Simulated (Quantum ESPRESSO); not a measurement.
W2C: single-point calculation

W2C (P-3m1, 3 atoms in the cell), computed with Kohn-Sham DFT of a periodic cell, PBE, SPMS 1.0 PBE, no spin polarisation (Quantum ESPRESSO 7.5).

The structure derives from a Materials Project entry.

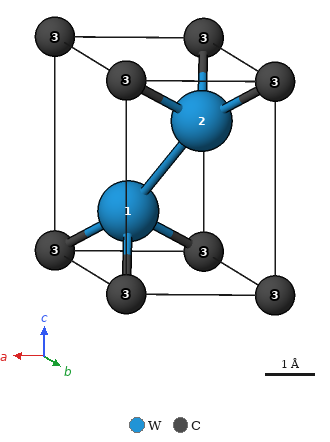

**Figure 1.** The structure as given in the input (ball-and-stick view of the cell of the calculation, seen at an oblique angle; atoms are numbered from 1 in the order of the input).

Input:
```
&CONTROL
  calculation = 'scf'
  prefix = 'pwscf'
  outdir = './tmp'
  pseudo_dir = './pseudo'
  tprnfor = .true.
  tstress = .true.
  disk_io = 'nowf'
/
&SYSTEM
  ibrav = 0
  nat = 3
  ntyp = 2
  ecutwfc = 70
  nbnd = 24
  occupations = 'smearing'
  smearing = 'fd'
  degauss = 0.00367493
/
&ELECTRONS
  conv_thr = 6d-10
  electron_maxstep = 120
  mixing_beta = 0.5
/
ATOMIC_SPECIES
W    183.8400 74_W_14_2.3_2.5_pbe_n_v1.0.upf
C     12.0110 06_C_4_1.2_1.2_pbe_n_v1.0.upf
CELL_PARAMETERS angstrom
   3.0700456420    0.0000000000    0.0000000000
  -1.5350228210    2.6587375167    0.0000000000
   0.0000000000    0.0000000000    4.6784280000
ATOMIC_POSITIONS crystal
W      0.6666666667    0.3333333333    0.2536690000
W      0.3333333333    0.6666666667    0.7463310000
C      0.0000000000    0.0000000000    0.0000000000
K_POINTS automatic
4 4 2 0 0 0
```

Machine: 2 threads of AMD EPYC (Zen 3), 24 GiB of memory available, shared host.

Command:
```bash
OMP_NUM_THREADS=1 mpirun -n 2 pw.x -nk 2 -in pw.in > pw.out
```

What the program printed:
```
This program is part of the open-source Quantum ESPRESSO suite
     for quantum simulation of materials; please cite
         "P. Giannozzi et al., J. Phys.:Condens. Matter 21 395502 (2009);
         "P. Giannozzi et al., J. Phys.:Condens. Matter 29 465901 (2017);
         "P. Giannozzi et al., J. Chem. Phys. 152 154105 (2020);
          URL
     in publications or presentations arising from this work. More details at

     Message from routine setup:
     using ibrav=0 with symmetry is DISCOURAGED, use correct ibrav instead

     K-points division:     npool     =       2
     Subspace diagonalization in iterative solution of the eigenvalue problem:
     a serial algorithm will be used

     G-vector sticks info
     --------------------
     sticks:   dense  smooth     PW     G-vecs:    dense   smooth      PW
     Sum         649     649    199                20375    20375    3271

     Using Slab Decomposition

     bravais-lattice index     =            0
     lattice parameter (alat)  =       5.8015  a.u.
     unit-cell volume          =     257.7014 (a.u.)^3
     number of atoms/cell      =            3
     number of atomic types    =            2
     number of electrons       =        32.00
     number of Kohn-Sham states=           24
     kinetic-energy cutoff     =      70.0000  Ry
     charge density cutoff     =     280.0000  Ry
     scf convergence threshold =      6.0E-10
     mixing beta               =       0.5000
     number of iterations used =            8  plain     mixing
     Exchange-correlation= PBE
                           (   1   4   3   4   0   0   0)

     celldm(1)=   5.801545  celldm(2)=   0.000000  celldm(3)=   0.000000
     celldm(4)=   0.000000  celldm(5)=   0.000000  celldm(6)=   0.000000

     crystal axes: (cart. coord. in units of alat)
               a(1) = (   1.000000   0.000000   0.000000 )
               a(2) = (  -0.500000   0.866025   0.000000 )
               a(3) = (   0.000000   0.000000   1.523895 )

     reciprocal axes: (cart. coord. in units 2 pi/alat)
               b(1) = (  1.000000  0.577350 -0.000000 )
               b(2) = (  0.000000  1.154701  0.000000 )
               b(3) = (  0.000000 -0.000000  0.656213 )

     PseudoPot. # 1 for W  read from file:
     74_W_14_2.3_2.5_pbe_n_v1.0.upf
     Pseudo is Norm-conserving + core correction, Zval = 14.0
     Generated using ONCVPSP code by D. R. Hamann
     Using radial grid of 1408 points,  8 beta functions with:
                l(1) =   0
                l(2) =   0
                l(3) =   1
                l(4) =   1
                l(5) =   2
                l(6) =   2
                l(7) =   3
                l(8) =   3

     PseudoPot. # 2 for C  read from file:
     06_C_4_1.2_1.2_pbe_n_v1.0.upf
     Pseudo is Norm-conserving + core correction, Zval =  4.0
     Generated using ONCVPSP code by D. R. Hamann
     Using radial grid of 1246 points,  4 beta functions with:
                l(1) =   0
                l(2) =   0
                l(3) =   1
                l(4) =   1

     atomic species   valence    mass     pseudopotential
     W                14.00   183.84000     W ( 1.00)
     C                 4.00    12.01100     C ( 1.00)

     12 Sym. Ops., with inversion, found

   Cartesian axes

     site n.     atom                  positions (alat units)
         1        W      tau(   1) = (   0.5000000   0.2886751   0.3865650  )
         2        W      tau(   2) = (  -0.0000000   0.5773503   1.1373303  )
         3        C      tau(   3) = (   0.0000000   0.0000000   0.0000000  )

     number of k points=     8  Fermi-Dirac smearing, width (Ry)=  0.0037
                       cart. coord. in units 2pi/alat
        k(    1) = (   0.0000000   0.0000000   0.0000000), wk =   0.0625000
        k(    2) = (   0.0000000   0.0000000  -0.3281065), wk =   0.0625000
        k(    3) = (   0.0000000   0.2886751   0.0000000), wk =   0.3750000
        k(    4) = (   0.0000000   0.2886751  -0.3281065), wk =   0.3750000
        k(    5) = (   0.0000000  -0.5773503   0.0000000), wk =   0.1875000
        k(    6) = (   0.0000000  -0.5773503  -0.3281065), wk =   0.1875000
        k(    7) = (   0.2500000   0.4330127   0.0000000), wk =   0.3750000
        k(    8) = (   0.2500000   0.4330127  -0.3281065), wk =   0.3750000

     Dense  grid:    20375 G-vectors     FFT dimensions: (  32,  32,  48)

     Initial potential from superposition of free atoms

     starting charge      31.9989, renormalised to      32.0000
     Starting wfcs are   24 randomized atomic wfcs

     Self-consistent Calculation

     iteration #  1     ecut=    70.00 Ry     beta= 0.50
     Davidson diagonalization with overlap
     ethr =  1.00E-02,  avg # of iterations =  4.6

     total energy              =    -315.31461958 Ry
     estimated scf accuracy    <       0.55426853 Ry

     iteration #  2     ecut=    70.00 Ry     beta= 0.50
     Davidson diagonalization with overlap
     ethr =  1.73E-03,  avg # of iterations =  2.1

     total energy              =    -315.44268958 Ry
     estimated scf accuracy    <       0.46619447 Ry

     iteration #  3     ecut=    70.00 Ry     beta= 0.50
     Davidson diagonalization with overlap
     ethr =  1.46E-03,  avg # of iterations =  2.0

     total energy              =    -315.53124249 Ry
     estimated scf accuracy    <       0.00805303 Ry

     iteration #  4     ecut=    70.00 Ry     beta= 0.50
     Davidson diagonalization with overlap
     ethr =  2.52E-05,  avg # of iterations =  3.1

     total energy              =    -315.53240839 Ry
     estimated scf accuracy    <       0.00103785 Ry

     iteration #  5     ecut=    70.00 Ry     beta= 0.50
     Davidson diagonalization with overlap
     ethr =  3.24E-06,  avg # of iterations =  2.6

     total energy              =    -315.53248900 Ry
     estimated scf accuracy    <       0.00009236 Ry

     iteration #  6     ecut=    70.00 Ry     beta= 0.50
     Davidson diagonalization with overlap
     ethr =  2.89E-07,  avg # of iterations =  2.0

     total energy              =    -315.53251550 Ry
     estimated scf accuracy    <       0.00002611 Ry

     iteration #  7     ecut=    70.00 Ry     beta= 0.50
     Davidson diagonalization with overlap
     ethr =  8.16E-08,  avg # of iterations =  1.4

     total energy              =    -315.53251854 Ry
     estimated scf accuracy    <       0.00000046 Ry

     iteration #  8     ecut=    70.00 Ry     beta= 0.50
     Davidson diagonalization with overlap
     ethr =  1.42E-09,  avg # of iterations =  2.4

     total energy              =    -315.53251870 Ry
     estimated scf accuracy    <       0.00000011 Ry

     iteration #  9     ecut=    70.00 Ry     beta= 0.50
     Davidson diagonalization with overlap
     ethr =  3.40E-10,  avg # of iterations =  1.9

     total energy              =    -315.53251871 Ry
     estimated scf accuracy    <          4.3E-09 Ry

     iteration # 10     ecut=    70.00 Ry     beta= 0.50
     Davidson diagonalization with overlap
     ethr =  1.33E-11,  avg # of iterations =  2.4

     total energy              =    -315.53251871 Ry
     estimated scf accuracy    <          1.1E-09 Ry

     iteration # 11     ecut=    70.00 Ry     beta= 0.50
     Davidson diagonalization with overlap
     ethr =  3.48E-12,  avg # of iterations =  3.1

     End of self-consistent calculation

          k = 0.0000 0.0000 0.0000 (  2549 PWs)   bands (ev):

   -53.7160 -53.6407 -18.3527 -17.8055 -17.8055 -17.6716 -17.6716 -17.4685
     6.5026  12.6882  15.6843  15.6843  17.1253  19.6601  19.7364  19.7364
    20.0595  20.0595  21.6605  21.6605  22.6662  27.8731  28.5091  28.5091

          k = 0.0000 0.0000-0.3281 (  2568 PWs)   bands (ev):

   -53.6807 -53.6762 -17.9433 -17.9059 -17.7471 -17.7471 -17.7304 -17.7304
     7.0696  11.9245  15.3682  15.3682  17.8753  18.3217  18.8094  18.8094
    22.1490  22.1490  22.7435  22.7435  24.3958  25.4480  25.7118  25.7118

          k = 0.0000 0.2887 0.0000 (  2531 PWs)   bands (ev):

   -53.6926 -53.6365 -18.2091 -18.0496 -17.9061 -17.8940 -17.6950 -17.5476
     7.4964  13.4531  14.2211  15.6612  16.9890  17.7404  18.8062  20.0706
    21.2749  21.3260  23.3863  23.4141  25.7242  26.7902  27.4165  29.9454

          k = 0.0000 0.2887-0.3281 (  2554 PWs)   bands (ev):

   -53.6663 -53.6629 -18.1477 -18.0979 -17.8016 -17.7890 -17.7434 -17.7304
     7.6644  13.2406  14.5867  15.7031  17.1258  17.5457  18.4049  20.0042
    21.8339  21.9163  22.2254  22.7170  25.2944  27.4883  27.5050  28.8150

          k = 0.0000-0.5774 0.0000 (  2542 PWs)   bands (ev):

   -53.6632 -53.6382 -18.2946 -18.1251 -17.9893 -17.9731 -17.7265 -17.6996
     8.3277  12.7366  15.2977  15.3266  15.6866  17.6925  19.3532  22.4794
    23.3385  23.6675  24.1308  24.2991  24.5967  24.8770  27.6827  29.4759

          k = 0.0000-0.5774-0.3281 (  2544 PWs)   bands (ev):

   -53.6514 -53.6500 -18.3491 -18.3297 -17.8553 -17.8470 -17.7153 -17.7021
     8.1981  12.7354  14.9675  15.8342  17.0152  18.4695  18.6526  20.6412
    21.3707  23.1043  23.6557  23.9352  24.2914  27.5650  28.2185  29.6544

          k = 0.2500 0.4330 0.0000 (  2544 PWs)   bands (ev):

   -53.6632 -53.6381 -18.2092 -18.1126 -17.9918 -17.9636 -17.8417 -17.6972
     8.3124  13.4226  14.8898  15.4529  16.7965  17.0829  18.0575  21.6446
    22.3605  23.2692  23.5530  24.5212  24.7550  26.6368  28.5048  30.5271

          k = 0.2500 0.4330-0.3281 (  2548 PWs)   bands (ev):

   -53.6514 -53.6499 -18.2656 -18.2417 -17.9869 -17.9809 -17.6675 -17.6640
     8.3127  13.7363  14.0920  15.2192  17.8610  18.2365  18.3008  19.9740
    21.0679  23.0156  23.6310  24.3012  25.8139  26.7574  28.6418  29.8744

     the Fermi energy is    21.1931 ev

!    total energy              =    -315.53251871 Ry
     estimated scf accuracy    <          1.1E-11 Ry
     smearing contrib. (-TS)   =      -0.00140477 Ry
     internal energy E=F+TS    =    -315.53111394 Ry

     The total energy is F=E-TS. E is the sum of the following terms:
     one-electron contribution =     -38.43526964 Ry
     hartree contribution      =      37.98234897 Ry
     xc contribution           =     -68.64724879 Ry
     ewald contribution        =    -246.43094448 Ry

     convergence has been achieved in  11 iterations

     Forces acting on atoms (cartesian axes, Ry/au):

     atom    1 type  1   force =    -0.00000000   -0.00000000   -0.02953249
     atom    2 type  1   force =     0.00000000   -0.00000000    0.02953249
     atom    3 type  2   force =     0.00000000    0.00000000    0.00000000

     Total force =     0.041765     Total SCF correction =     0.000024

     Computing stress (Cartesian axis) and pressure

          total   stress  (Ry/bohr**3)                   (kbar)     P=      -20.73
   0.00019683   0.00000000   0.00000000           28.95        0.00        0.00
   0.00000000   0.00019683   0.00000000            0.00       28.95        0.00
   0.00000000   0.00000000  -0.00081645            0.00        0.00     -120.10

=------------------------------------------------------------------------------=
   JOB DONE.
=------------------------------------------------------------------------------=
```

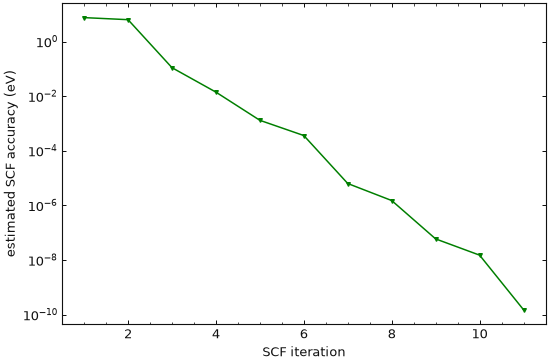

**Figure 2.** Convergence of the self-consistent field: estimated SCF accuracy against the iteration. The field takes 11 iterations in all.

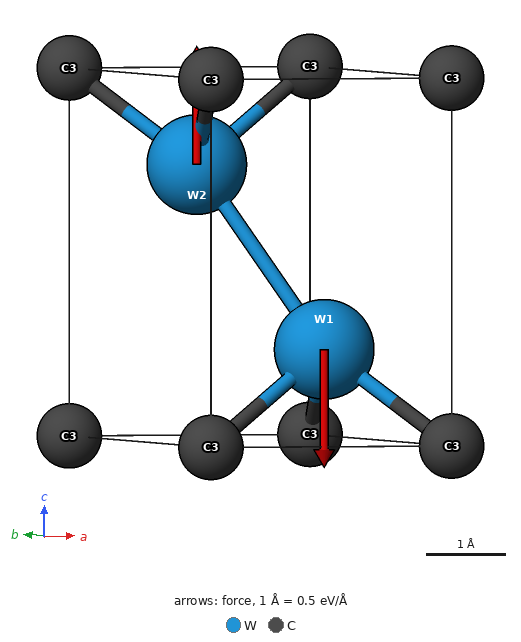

**Figure 3.** Forces on the atoms as red arrows (ball-and-stick view of the cell of the calculation, seen at an oblique angle; atoms are numbered from 1 in the order of the input). The largest act on W1, W2 (0.76 eV/Å). 

Results in brief:

| quantity | value |
| --- | --- |
| outcome | converged |
| space group (tolerance 0.01 Å) | P-3m1 (164) |
| electrons treated | 32 |
| free energy | −4293.0386 eV |
| Fermi energy | 21.193 eV |
| gap on the k-point mesh | none (metallic) |
| pressure | −2.07 GPa |
| largest force (length of the vector) | 0.759 eV/Å |
| wall time | 5.1 s (CPU time 9.8 s) |
| peak memory | 0.14 GiB |

Notes:

Points of doubt noted for this run: coarse mesh. Spin–orbit coupling is left out, which matters for W. The k-point mesh may be coarse for a cell of this size, so the results may not be converged.
